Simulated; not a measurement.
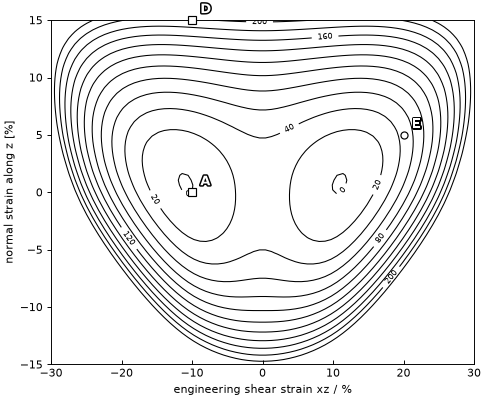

W (Fm-3m, No. 225; 1 atom in the cell). 
- The energy is mapped over two homogeneous strains (x, y and z along the cube axes).
- The first coordinate is: engineering shear strain xz; the second: normal strain along z.
- Nothing is relaxed (symmetry fixes all fractional coordinates).
- The grid has 7 × 7 points; 28 points were computed and 21 follow by symmetry.
- Points are written as (first, second).
- Energies: meV/atom, counted from the lowest grid point.
- Theory: DFT PBEsol, scalar-relativistic, plane waves, PAW. Settings: cutoff 420 eV, k-mesh 20×20×20, gaussian smearing 0.15 eV, no spin polarisation.

The picture shows contour lines labelled in meV/atom (none above 220), lettered points. Between grid points the surface is interpolated.

**Which space group has the cell at each letter?**

A: Immm; D: C2/m; E: C2/m.

**Rank the lettered points by energy, lowest first.**

A (0 meV/atom), E (46 meV/atom), D (197 meV/atom).

PAW datasets: the set soft_1.

Timing: the run behind this took 8.1 min of wall time on one thread of Intel Xeon Platinum 8488C (Sapphire Rapids). Command: `dft run input.yaml --threads 1 --pin off --max-ram 2048MiB --backend cpu --events-out ev --progress --plain --runs-dir out`. The host was shared, and the program was a development build.
